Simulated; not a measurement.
**A Fermi-surface study of HfPt (Cmcm)**

Input file:

```yaml
crystal:
  lattice:
    - [1.68485451, -5.16014616, 0.0]
    - [1.68485451, 5.16014616, 0.0]
    - [0.0, 0.0, 4.2631372]
  atoms:
    - { symbol: Hf, position: [0.85769377, 0.14230623, 0.75] }
    - { symbol: Hf, position: [0.14230623, 0.85769377, 0.25] }
    - { symbol: Pt, position: [0.59311658, 0.40688342, 0.75] }
    - { symbol: Pt, position: [0.40688342, 0.59311658, 0.25] }
basis:
  ecutwfc: 420
kpoints:
  mp_grid: { grid: [12, 12, 10] }
hamiltonian:
  xc: pbe
scf:
  occupations: { method: gaussian, width: 0.05 }
output:
  forces: true
  eigenvalues: true
  eigenstates:
    nscf_kmesh: { grid: [20, 20, 16] }
    top_band: c6
    de_dk: true
    localisation: true
  stress: true
checkpoint:
  write: ck
  compress: false
  write_wavefunctions: false
  write_every: 100000
```

Command:

```sh
dft run input.yaml --threads 1 --pin off --max-ram 3072MiB --backend cpu --events-out ev --progress --plain --runs-dir out
```

Method: DFT PBE, scalar-relativistic, plane waves, PAW; levels and slopes on a dense k mesh at the converged density. No spin polarisation. The levels come from a k mesh of 20×20×16 points. Unrelaxed database geometry (residual pressure 5 GPa). The cell comes from a database of computed structures, not from a measurement.

### 1. The sheets

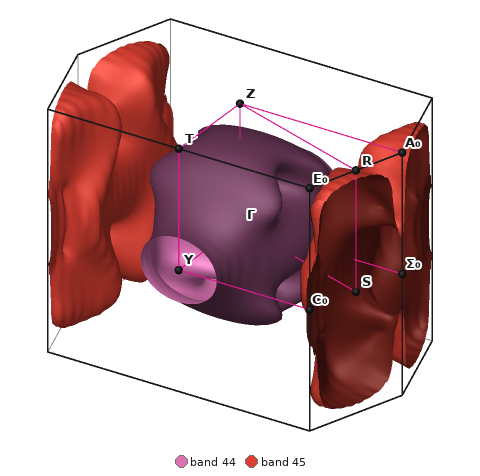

Fermi surface of this crystal. Each colour is one band. The brighter face of a sheet looks towards empty states.

Summarise the topology of this Fermi surface.

Answer. Two bands cross the Fermi level; this is a three-dimensional metal.

Band 44: one open hole tube parallel to Γ–Y.
Band 45: one open electron tube parallel to Γ–Y.

What does the calculation give for N(E_F) and the Drude plasma frequency?

Answer. The density of states at the Fermi level is 1.6 states/eV per primitive cell. The intraband plasma frequencies along the cartesian axes x, y and z of the cell as given are 4.2, 3.3 and 3.1 eV.

### 2. Speeds

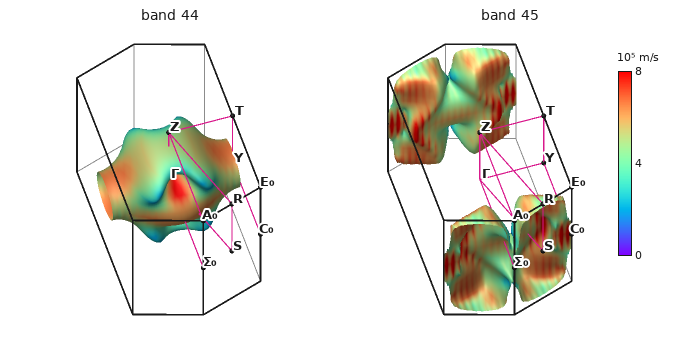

Fermi surface of this crystal, coloured by the Fermi speed.

How fast are the electrons on each sheet?

Answer. Band 44: 2.4 to 7.1 × 10⁵ m/s over most of the sheet, 4.6 × 10⁵ m/s on average over states. Band 45: 3.4 to 7.5 × 10⁵ m/s over most of the sheet, 5.2 × 10⁵ m/s on average over states.

### 3. Cuts and bands

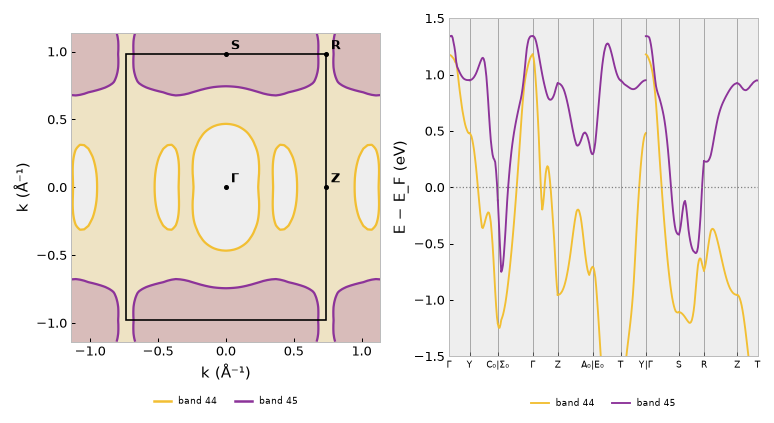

This crystal: cut through the Fermi surface in the plane through Γ, Z and S, filled states shaded, and the bands that cross the Fermi level.

For each band, read its level at the labelled points (eV from the Fermi level).

Answer.
```
   band      Γ      Y      T      Z      S      R
band 44  +1.18  +0.48  below  −0.95  −1.11  −0.74
band 45  +1.34  +0.95  +0.95  +0.92  −0.42  +0.23
```

Negative values are filled states; "above" and "below" lie outside the plotted window.

Spin-orbit coupling is left out; with Hf and Pt it can split, shift or remove sheets. Necks and pockets thinner than about two mesh steps aren't resolved, so separate pockets may in truth be joined.

Cost: 4.2 min on 1 thread of Arm Neoverse V1, on a shared host, peak memory 1.7 GiB.
